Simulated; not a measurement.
## Single-point calculation, with input and output: MoSe2

MoSe2 (P6₃/mmc, 6 atoms in the cell), computed with DFT, PBE, plane waves, PAW, spin-orbit coupling.

The structure derives from an entry of the Crystallography Open Database. The run did not end well.

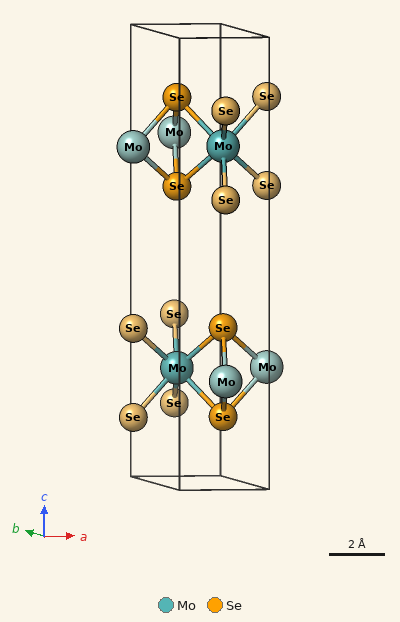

The structure (ball-and-stick view of the cell of the calculation, seen at an oblique angle; neighbours outside the cell are drawn fainter). An atom can appear more than once, as a periodic image. Near neighbours in the periodic cell (some may lie outside the picture): Mo has 6 Se at 2.54 Å; Se has 3 Mo at 2.54 Å.

What the run reported

| quantity | value |
| --- | --- |
| outcome | stopped at the time limit |
| space group (tolerance 0.01 Å) | P6₃/mmc (194) |
| hardware | 4 threads of Arm Neoverse V1, 24 GiB of memory available, shared host |
| wall time | 2.1 min (CPU time 8.4 min) |
| peak memory | 2.5 GiB |

This input holds a deliberate fault: a mesh that breaks the symmetry (`kpoints.mp_grid.grid`). The mesh lacks the symmetry of the lattice, so spurious forces and shear stress can appear. The run was cut off by its time limit, so the output is incomplete. The program warns: the SCF threshold is looser than advised for the printed stress; the k-point mesh lowers the symmetry that the run can use.

The input
```yaml
crystal:
  lattice:
    - [3.314756640371, 0.0, 0.0]
    - [-1.657378320186, 2.870663457925, 0.0]
    - [0.0, 0.0, 16.9611278432]
  atoms:
    - { symbol: Mo, position: [0.3333333333333, 0.6666666666667, 0.25], spin: 2.0, spin_axis: [0.0, 0.0, 1.0] }
    - { symbol: Mo, position: [0.6666666666667, 0.3333333333333, 0.75], spin: 2.0, spin_axis: [0.0, 0.0, 1.0] }
    - { symbol: Se, position: [0.3333333333333, 0.6666666666667, 0.6515408902] }
    - { symbol: Se, position: [0.6666666666667, 0.3333333333333, 0.1515408902] }
    - { symbol: Se, position: [0.3333333333333, 0.6666666666667, 0.8484591098] }
    - { symbol: Se, position: [0.6666666666667, 0.3333333333333, 0.3484591098] }
basis:
  ecutwfc: 420
  ecutrho_ratio: 4
kpoints:
  mp_grid: { grid: [8, 7, 3] }
hamiltonian:
  xc: pbe
scf:
  occupations: { method: gaussian, width: 0.05 }
  max_iter: 60
output:
  forces: true
  stress: true
magnetization:
  noncollinear: true
  spin_orbit: true
```

Launched with:
```bash
dft run input.yaml --threads 4 --pin off --max-ram 7168MiB --backend cpu --events-out ev --progress --plain --runs-dir out
```

The program's output
```
Warning: crystal.symmetry: narrowed to the stabiliser of the k-point mesh — unitary ops 12 → 4, anti-unitary 12 → 0; excluded 20 operations that carry a point of the 8×7×3 mesh (shift [0, 0, 0]) off the mesh (the run samples exactly the mesh kpoints.mp_grid names, as under crystal.symmetry.detect: false, and its converged state has the mesh's symmetry, not the crystal's; ε∞, the Born charges and the force constants of a linear response (`dielectric:` by the response, `phonons.method: dfpt`) are averaged over those of the crystal's operations that the state keeps within a tolerance, where `mesh_tensors`, `unaveraged_element` or `gamma_mean_max_change_ev_ang2` stands beside them; a row that `dielectric.field_direction` solves alone is averaged likewise, with nothing beside; a Γ-centred mesh of equal divisions is mapped onto itself by every operation and keeps the whole group, as does a half-shifted one under kpoints.further_shifts: images)
Warning: output.stress: scf.convergence.dr2_threshold = 1e-7 eV (the SCF's general default) is looser than the 6e-10 eV advised for a printed stress (1e-10 eV for each atom of the cell: 6). What an SCF threshold leaves in a stress goes as its square root, and in the free energy as the threshold itself, and one threshold admits the most on a small cell: of the crystals measured, under no hybrid functional and no lock of the moments, on runs that ended without the residual-converged pass, on stresses that held no estimate of that error, the worst erred by over 100 MPa in a component at 1e-7 eV an atom and by under 5 at 1e-10. Set scf.convergence.dr2_threshold to 6e-10 eV or tighter. The threshold is an SCF's pass mark: one that does not reach it within its budget of iterations ends unconverged, or closes short of it on a stop that the run arms, and scf.convergence.dr2_threshold's page says what that costs each kind of run
Engine: dft, aarch64-unknown-linux-gnu
Pseudopotentials: kind: paw_fr
Pseudopotential: Mo, paw_fr, valence charge 14, recommended cutoff 420 eV (normal), Mo.paw#standard-fr
Pseudopotential: Se, paw_fr, valence charge 16, recommended cutoff 420 eV (normal), Se.paw#standard-fr
Functional definition: PBE
  parameter kappa = 0.804
  parameter beta = 0.06672455060314922
  exchange = pbe_x(kappa = kappa, mu = beta*pi^2/3)
  correlation = pbe_c(beta = beta)
Crystal: 6 atoms, lattice volume = 161.394 Å³
Basis set: ecut = 420 eV, 3189 PW (Γ), exchange–correlation on 48×48×240 points (8 copies of the dense FFT grid, shifted against one another)
Bands: 112, of which v1, the nominal top of the filled ones, is band 92 counted from 1 (91 counted from 0)
Symmetry: 4 space group operations
k-points: 58 of 168
Projection manifold: j_resolved (fully-relativistic pseudo-atomic orbitals)
Non-local potential: Mo, projectors of the file, l = 0: 3, l = 1: 4, l = 2: 4, l = 3: 2
Non-local potential: Se, projectors of the file, l = 0: 2, l = 1: 4, l = 2: 6, l = 3: 2
PAW form: soft (Blöchl's): semilocal exchange-correlation on the pseudo side does not see the compensation charge
PAW one-centre angular grid: Mo, 590 points (default); XC on 64 Gauss nodes
PAW one-centre angular grid: Se, 590 points (default); XC on 96 Gauss nodes
Initial density: superposition of atomic densities (chi_scale 0.1, normalization cell)
Starting moments: Σ|m| = 4 μB on 2 of 6 sites
Initial wavefunctions: pseudopotential atomic-orbital guess
Functional: x = pbe(κ = 0.804, μ = 0.2195149727645171), c = pbe(β = 0.06672455060314922)
SCF iter   1: F=—  HF=-31796.437671 eV  |F-HF|=—  |Δ(HF+E_count)|=         —  Δρ=8.78e-2  dr2=9.23e0  dr2_m=2.85e0  ethr=3.10e-3  |M|=3.01e-3 ∫|m|=1.09e0 μB  |m|>n=0.0e0 m-floor=0.0e0 τ_xc=0.0e0 mc-row=0.0e0  β_m=0.30  ⟨swp⟩=8.0  Hψ=29966  notcnv=0  defer=71
preconditioner: auto → Resta (q_TF=auto, 2.484 Å⁻¹)  ε∞=4.8  [insulator: Δε(μ)=0.748 eV  Ē_g=8.952 eV  σ=0.050 eV  W_gap=1.00  n_scr=54 (ndim 8)  ℏωp=17.5 eV  f_vac=0.262  D(μ)=0.00/eV (n_scr^D=0)  ε∞_Penn≈4.8]
spin=Noncollinear: Resta preconditioning applied to the charge; magnetization (m_x, m_y, m_z) channels mix plain (no charge-response kernel on spin).
SCF iter   2: F=—  HF=-31795.331544 eV  |F-HF|=—  |Δ(HF+E_count)|=    1.11e0  Δρ=6.20e-2  dr2=1.57e0  dr2_m=1.42e0  ethr=3.10e-3  |M|=2.91e-3 ∫|m|=1.01e0 μB  |m|>n=0.0e0 m-floor=0.0e0 τ_xc=1.5e-4 mc-row=0.0e0  β_m=0.30  ⟨swp⟩=2.3  Hψ=10070  notcnv=0  defer=796
SCF iter   3: F=—  HF=-31795.319446 eV  |F-HF|=—  |Δ(HF+E_count)|=   1.21e-2  Δρ=4.53e-2  dr2=7.59e-1  dr2_m=7.58e-1  ethr=1.71e-3  |M|=2.03e-3 ∫|m|=8.46e-1 μB  |m|>n=0.0e0 m-floor=0.0e0 τ_xc=1.5e-4 mc-row=0.0e0  β_m=0.30  ⟨swp⟩=2.1  Hψ=7285  notcnv=0  defer=811
SCF iter   4: F=—  HF=-31795.280941 eV  |F-HF|=—  |Δ(HF+E_count)|=   3.85e-2  Δρ=3.32e-2  dr2=4.13e-2  dr2_m=4.09e-1  ethr=8.25e-4  |M|=1.73e-3 ∫|m|=6.93e-1 μB  |m|>n=0.0e0 m-floor=0.0e0 τ_xc=1.6e-4 mc-row=0.0e0  β_m=0.30  ⟨swp⟩=2.2  Hψ=8842  notcnv=0  defer=771
SCF iter   5: F=—  HF=-31795.352124 eV  |F-HF|=—  |Δ(HF+E_count)|=   7.12e-2  Δρ=2.47e-2  dr2=1.87e-2  dr2_m=2.26e-1  ethr=4.49e-5  |M|=1.25e-3 ∫|m|=5.63e-1 μB  |m|>n=0.0e0 m-floor=0.0e0 τ_xc=1.4e-4 mc-row=0.0e0  β_m=0.30  ⟨swp⟩=2.5  Hψ=8179  notcnv=0  defer=751
SCF iter   6: F=—  HF=-31795.393626 eV  |F-HF|=—  |Δ(HF+E_count)|=   4.15e-2  Δρ=1.85e-2  dr2=4.37e-3  dr2_m=1.27e-1  ethr=2.03e-5  |M|=9.96e-4 ∫|m|=4.55e-1 μB  |m|>n=0.0e0 m-floor=0.0e0 τ_xc=1.2e-4 mc-row=0.0e0  β_m=0.30  ⟨swp⟩=2.2  Hψ=9342  notcnv=0  defer=777
SCF iter   7: F=—  HF=-31795.419233 eV  |F-HF|=—  |Δ(HF+E_count)|=   2.56e-2  Δρ=1.39e-2  dr2=6.82e-3  dr2_m=7.17e-2  ethr=4.75e-6  |M|=7.08e-4 ∫|m|=3.72e-1 μB  |m|>n=0.0e0 m-floor=0.0e0 τ_xc=9.3e-5 mc-row=0.0e0  β_m=0.30  ⟨swp⟩=2.1  Hψ=8849  notcnv=0  defer=779
Mixer restart at iter 7: flushing history
spin-set hold released at iteration 7 (site moments contracting): the magnetisation degrees of freedom join the quasi-Newton model from the next iteration; the mixer history was flushed
SCF iter   8: F=—  HF=-31795.433036 eV  |F-HF|=—  |Δ(HF+E_count)|=   1.38e-2  Δρ=1.06e-2  dr2=4.68e-4  dr2_m=4.13e-2  ethr=4.75e-6  |M|=5.76e-4 ∫|m|=3.01e-1 μB  |m|>n=0.0e0 m-floor=0.0e0 τ_xc=7.3e-5 mc-row=0.0e0  β_m=0.65  ⟨swp⟩=2.1  Hψ=7516  notcnv=0  defer=784
SCF iter   9: F=—  HF=-31795.458150 eV  |F-HF|=—  |Δ(HF+E_count)|=   2.51e-2  Δρ=2.55e-3  dr2=2.90e-2  dr2_m=1.41e-3  ethr=5.09e-7  |M|=7.70e-5 ∫|m|=9.12e-2 μB  |m|>n=0.0e0 m-floor=0.0e0 τ_xc=1.5e-5 mc-row=0.0e0  β_m=0.54  ⟨swp⟩=3.9  Hψ=14449  notcnv=0  defer=747
SCF iter  10: F=—  HF=-31795.455568 eV  |F-HF|=—  |Δ(HF+E_count)|=   2.58e-3  Δρ=8.03e-4  dr2=4.29e-5  dr2_m=2.39e-4  ethr=5.09e-7  |M|=4.13e-5 ∫|m|=4.51e-2 μB  |m|>n=0.0e0 m-floor=0.0e0 τ_xc=6.7e-6 mc-row=0.0e0  β_m=0.77  ⟨swp⟩=3.0  Hψ=13085  notcnv=0  defer=740
SCF iter  11: F=—  HF=-31795.455898 eV  |F-HF|=—  |Δ(HF+E_count)|=   3.30e-4  Δρ=2.13e-4  dr2=1.17e-5  dr2_m=1.68e-5  ethr=4.66e-8  |M|=1.04e-5 ∫|m|=1.27e-2 μB  |m|>n=0.0e0 m-floor=0.0e0 τ_xc=5.5e-7 mc-row=0.0e0  β_m=0.88  ⟨swp⟩=3.0  Hψ=12790  notcnv=0  defer=748
SCF iter  12: F=—  HF=-31795.455939 eV  |F-HF|=—  |Δ(HF+E_count)|=   4.05e-5  Δρ=1.68e-5  dr2=1.82e-6  dr2_m=3.67e-8  ethr=1.27e-8  |M|=6.60e-7 ∫|m|=4.78e-4 μB  |m|>n=0.0e0 m-floor=0.0e0 τ_xc=3.9e-9 mc-row=0.0e0  β_m=0.78  ⟨swp⟩=2.7  Hψ=11460  notcnv=0  defer=750
SCF iter  13: F=—  HF=-31795.455938 eV  |F-HF|=—  |Δ(HF+E_count)|=   4.62e-7  Δρ=1.12e-5  dr2=8.31e-7  dr2_m=1.55e-8  ethr=1.98e-9  |M|=8.59e-8 ∫|m|=2.06e-4 μB  |m|>n=0.0e0 m-floor=0.0e0 τ_xc=1.2e-9 mc-row=0.0e0  β_m=0.89  ⟨swp⟩=2.0  Hψ=10837  notcnv=0  defer=750
SCF iter  14: F=—  HF=-31795.455939 eV  |F-HF|=—  |Δ(HF+E_count)|=   4.08e-7  Δρ=3.80e-6  dr2=6.26e-8  dr2_m=5.33e-9  ethr=1.09e-10  |M|=1.63e-7 ∫|m|=2.07e-4 μB  |m|>n=0.0e0 m-floor=0.0e0 τ_xc=1.9e-10 mc-row=0.0e0  β_m=0.95  ⟨swp⟩=3.0  Hψ=24422  notcnv=0
```

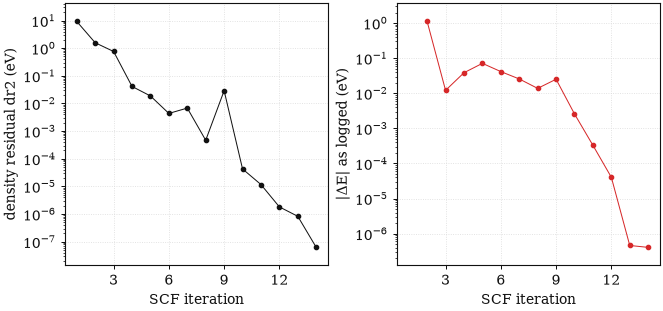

Convergence of the self-consistent field: density residual dr2 and size of the energy change against the SCF iteration. The run ended after 14 iterations.
